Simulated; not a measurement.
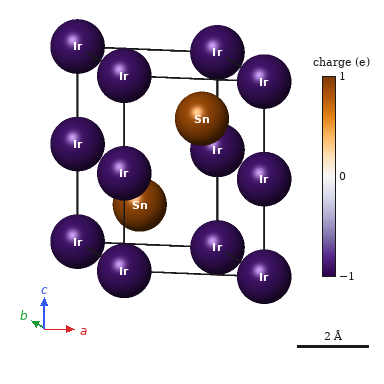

The crystal in a spheres-only representation, seen slightly off an axis. The edges of the simulation cell are marked. The atoms of this SnIr cell are coloured by their Bader charge.

Setup: DFT r2SCAN, scalar-relativistic, plane waves, PAW; 500 eV cutoff, a 12×12×8 k-point grid, Gaussian smearing of 0.1 eV, no spin polarisation.

**Which way does the charge move?**

Most positive: Sn; most negative: Ir. Charges: about Sn +0.9 e; Ir -0.9 e.

Source of the structure: a structure as deposited in the Crystallography Open Database. Earlier steps of the study may have refined or changed the cell and positions. An electronic-structure calculation with the program was run on it.

At this level of theory the cell isn't at rest (stretched, at -4 GPa), so its distances can differ from those at equilibrium, the more so the softer the solid.

The r2SCAN single point behind this (4 atoms in its input) took 1.9 min (wall time) on one thread of Arm Neoverse V2, with a peak memory of 0.77 GiB. The host was shared, and the program was a development build.
